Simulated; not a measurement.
System: PtSe₂ (a slab or sheet, periodic in two directions).

Starting cell:
```yaml
crystal:
  lattice:
    - [3.70690, 0.00000, 0.00000]
    - [-1.85340, 3.21020, 0.00000]
    - [0.00000, 0.00000, 31.12160]
  atoms:
    - { symbol: Se, position: [0.66667, 0.33333, 0.45743] }
    - { symbol: Pt, position: [0.00000, 0.00000, 0.50000] }
    - { symbol: Se, position: [0.33333, 0.66667, 0.54257] }
```

Input of one of the runs behind the figure:
```
crystal:
  lattice:
    - [3.7068661496, 0.0, 0.0]
    - [-1.8534330748, 3.210240254, 0.0]
    - [0.0, 0.0, 43.197713335]
  atoms:
    - { symbol: Se, position: [0.6666666667, 0.3333333333, 0.4004709277] }
    - { symbol: Pt, position: [0.0, 0.0, 0.4311372307] }
    - { symbol: Se, position: [0.3333333333, 0.6666666667, 0.4618035337] }
    - { symbol: Se, position: [0.1666666667, 0.3333333333, 0.5381964663] }
    - { symbol: Pt, position: [0.5, 0.0, 0.5688627693] }
    - { symbol: Se, position: [0.8333333333, 0.6666666667, 0.5995290723] }
  periodic: [true, true, false]
basis:
  ecutwfc: 420
kpoints:
  mp_grid: { grid: [12, 12, 1] }
  band_path:
    path:
      - [0, 0, 0]
      - [0.5, 0, 0]
      - [0.3333333333333, 0.3333333333333, 0]
      - [0, 0, 0]
    npoints: 8
hamiltonian:
  xc: pbe
  dispersion: d3bj
scf:
  occupations: { method: gaussian, width: 0.02 }
output:
  forces: true
  stress: true
  eigenvalues: true
relax:
  adjacent_minimum: "off"
  f_tol: 0.01
  max_steps: 50
  constraints: [{ sites: [0, 3], fix: xy }]
```

Command:
```bash
dft run input.yaml --threads 2 --pin off --max-ram 5120MiB --backend cpu --events-out ev --progress --plain --runs-dir out
```

Calculation: two copies of the given sheet stacked at its own cell, the upper one shifted in fractions of a and b and turned or not by 180 degrees, heights relaxed, the binding energy counts from two free sheets, negative where bound, plane waves with PAW datasets, Γ-centred k mesh. Level: PBE with D3(BJ), no spin polarisation.

```tsv
setting	value
wave cutoff	420 eV
k mesh	12×12×1
occupations	Gaussian
smearing width	0.02 eV
boundary	isolated
```

Key: 1 = shift (0, 0); 2 = shift (0.333, 0.667); 3 = shift (0.667, 0.333); 4 = shift (0.5, 0); 5 = turned, shift (0, 0); 6 = turned, shift (0.333, 0.667); 7 = turned, shift (0.667, 0.333); 8 = turned, shift (0.5, 0).

Describe the result: the binding energy of the bilayer in each stacking.

The lowest is no. 1, at −35.77 meV/Å²; the next, no. 6, is 3.25 meV/Å² higher.

| stacking | binding energy of the bilayer (meV/Å²) | distance between centres (Å) | gap on sampled points (eV) |
| --- | --- | --- | --- |
| no. 1 | −35.77 | 5.028 | 0.280 |
| no. 2 | −27.87 | 5.572 | 0.664 |
| no. 3 | −18.43 | 6.182 | 0.858 |
| no. 4 | −22.28 | 5.873 | 0.683 |
| no. 5 | −17.57 | 6.258 | 0.910 |
| no. 6 | −32.52 | 5.313 | 0.499 |
| no. 7 | −32.52 | 5.313 | 0.499 |
| no. 8 | −29.31 | 5.441 | 0.444 |

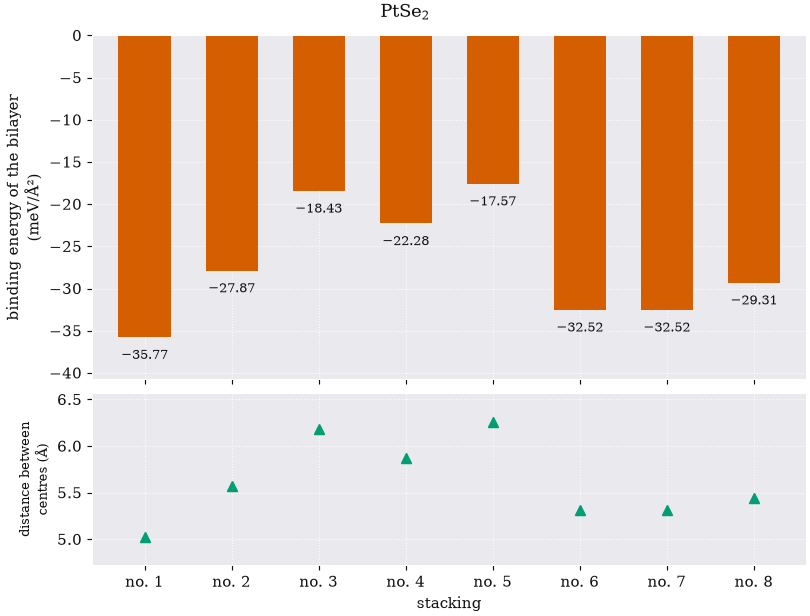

Keep in mind: a crossing between the sampled k points may be missed; symmetry narrowed by constraints; xc potential rough in thin density.

Wall times: PBE+D3(BJ) cell relaxation (3 atoms), 72 s; PBE+D3(BJ) relaxation (8 runs, 6 atoms), 5.8 to 14 min each. They ran on 2 threads of Arm Neoverse N1. The times give a sense of scale, and aren't a controlled comparison. The hosts were shared, and the program was a development build.
